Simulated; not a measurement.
Structure data:

```xyz
8
Lattice="6.1470 0.0000 0.0000 0.0000 6.1470 0.0000 0.0000 0.0000 6.1470" Properties=species:S:1:pos:R:3 pbc="T T T"
In    0.0000    0.0000    0.0000
Sb    3.0735    0.0000    0.0000
In    0.0000    3.0735    3.0735
Sb    3.0735    3.0735    3.0735
In    3.0735    0.0000    3.0735
Sb    0.0000    0.0000    3.0735
In    3.0735    3.0735    0.0000
Sb    0.0000    3.0735    0.0000
```

> Characterise the structure given above.

The stoichiometry is InSb. The structure has Fm-3m (No. 225) symmetry and a face-centred cubic lattice. The structure is of the kind named rock salt (NaCl type). Counting shared atoms by their share gives 4 In, 4 Sb, or 8 atoms. Each In atom has six Sb in an octahedral arrangement at 3.07 Å around it. Each Sb has six In in an octahedral arrangement at 3.07 Å. The bonds build a three-dimensional framework.

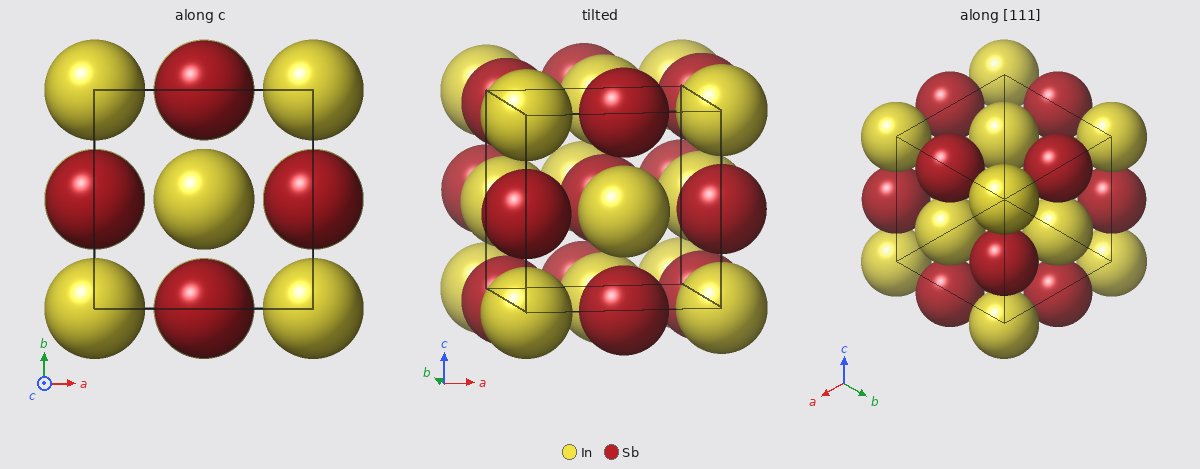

Shown here is a space-filling view of the crystal, taken along the c axis, slightly off an axis and along [111]. The frame is the conventional unit cell; atoms at its boundary are shown with their periodic copies. Colours: indium yellow, antimony red.

The model was built from a structure listed in the Materials Project. Earlier steps of the study may have refined or changed the cell and positions. An electronic-structure calculation with the program was run on it.

Timing: a run of the r2SCAN single point behind this (2 atoms in its input) took 3.7 s of wall time on one thread of AMD EPYC 7R43 (Zen 3), with a peak memory of 0.51 GiB. Command: `dft run input.yaml --threads 1 --pin off --max-ram 2560MiB --backend cpu --events-out ev --progress --plain --runs-dir out`. The host was shared with other jobs. The program was a development build.
